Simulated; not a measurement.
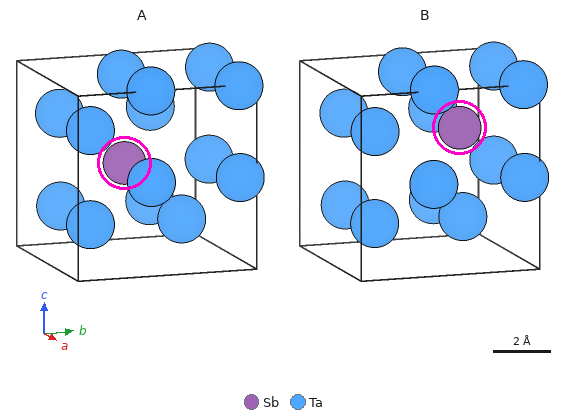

The two relaxed end points of a path for a defect cell of composition Ta$_{14}$Sb (15 atoms in the cell). The picture is a spheres-only view of the simulation cell (origin moved), seen slightly off an axis. The moving atom is ringed, with any periodic copies.

All numbers below come from DFT PBE, scalar-relativistic, plane waves, PAW.

Input file:
```yaml
crystal:
  lattice:
    - [6.6381247865, 0.0, 0.0]
    - [0.0, 6.6381247865, 0.0]
    - [0.0, 0.0, 6.6381247865]
  atoms:
    - { symbol: Sb, position: [0.016294356, 0.016294356, 0.016294356] }
    - { symbol: Ta, position: [0.4943994471, 0.003072502, 0.003072502] }
    - { symbol: Ta, position: [0.003072502, 0.4943994471, 0.003072502] }
    - { symbol: Ta, position: [0.003072502, 0.003072502, 0.4943994471] }
    - { symbol: Ta, position: [0.4985900307, 0.4985900307, -0.0019485894] }
    - { symbol: Ta, position: [0.4985900307, -0.0019485894, 0.4985900307] }
    - { symbol: Ta, position: [0.7437973882, 0.2545514695, 0.2545514695] }
    - { symbol: Ta, position: [-0.0019485894, 0.4985900307, 0.4985900307] }
    - { symbol: Ta, position: [0.2545514695, 0.7437973882, 0.2545514695] }
    - { symbol: Ta, position: [0.2545514695, 0.2545514695, 0.7437973882] }
    - { symbol: Ta, position: [0.4931292809, 0.4931292809, 0.4931292809] }
    - { symbol: Ta, position: [0.7454755892, 0.7454755892, 0.250574755] }
    - { symbol: Ta, position: [0.7454755892, 0.250574755, 0.7454755892] }
    - { symbol: Ta, position: [0.250574755, 0.7454755892, 0.7454755892] }
    - { symbol: Ta, position: [0.7503741795, 0.7503741795, 0.7503741795] }
basis:
  ecutwfc: 420
  xc_grid: 2
kpoints:
  mp_grid: { grid: [4, 4, 4], shift: [0.5, 0.5, 0.5] }
hamiltonian:
  xc: pbe
scf:
  occupations: { method: gaussian, width: 0.1 }
output:
  forces: true
neb:
  images: 5
  f_tol: 0.05
  max_iterations: 70
  order_check: false
  final_atoms:
    - { symbol: Sb, position: [0.2337060245, 0.2337060245, 0.2337060245] }
    - { symbol: Ta, position: [0.5062025369, -0.0045513869, -0.0045513869] }
    - { symbol: Ta, position: [-0.0045513869, 0.5062025369, -0.0045513869] }
    - { symbol: Ta, position: [-0.0045513869, -0.0045513869, 0.5062025369] }
    - { symbol: Ta, position: [0.5045243137, 0.5045243137, -0.0005748992] }
    - { symbol: Ta, position: [0.5045243137, -0.0005748992, 0.5045243137] }
    - { symbol: Ta, position: [0.7556005199, 0.2469274674, 0.2469274674] }
    - { symbol: Ta, position: [-0.0005748992, 0.5045243137, 0.5045243137] }
    - { symbol: Ta, position: [0.2469274674, 0.7556005199, 0.2469274674] }
    - { symbol: Ta, position: [0.2469274674, 0.2469274674, 0.7556005199] }
    - { symbol: Ta, position: [0.4996259004, 0.4996259004, 0.4996259004] }
    - { symbol: Ta, position: [0.7514099796, 0.7514099796, 0.2519484004] }
    - { symbol: Ta, position: [0.7514099796, 0.2519484004, 0.7514099796] }
    - { symbol: Ta, position: [0.2519484004, 0.7514099796, 0.7514099796] }
    - { symbol: Ta, position: [0.7568707696, 0.7568707696, 0.7568707696] }
```

Run as
```bash
dft run input.yaml --threads 4 --pin off --max-ram 8192MiB --backend cpu --events-out ev --progress --plain --runs-dir out
```

**What barrier does the band find between them, and by what path?**

The barrier is about 0.65 eV in both directions, with image 3 at the top; the ends have the same energy. The Sb atom travels furthest, 2.50 Å from end to end, along [1 1 1], on a straight line. At the highest image its nearest neighbour (Ta) is 2.80 Å away, against 2.88 Å at the start, and the surrounding atoms stand up to 0.05 Å off the mean of their end positions. The band converged in 4 iterations. The largest component of the band force went from 0.73 to 0.033 eV/Å. The climbing image converged on the top of the path. Its curvatures weren't checked.

Energies of the converged images:

```tsv
image	path (Å)	E (eV)
0	0.00	0.000
1	0.41	0.185
2	0.82	0.519
3	1.23	0.654
4	1.64	0.519
5	2.05	0.185
6	2.46	0.000
```

The geometry at the top of the path:

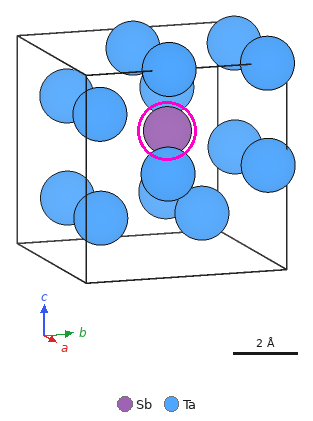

Limits of the set-up: the periodic images lie only 6.6 Å apart, so the values are limited by the cell's size.

Time and hardware: the PBE path search behind this (15 atoms in its input) took 24 min of wall time on 4 threads of Arm Neoverse V1, with a peak memory of 4.3 GiB. The host was shared with other jobs. The program was a development build.
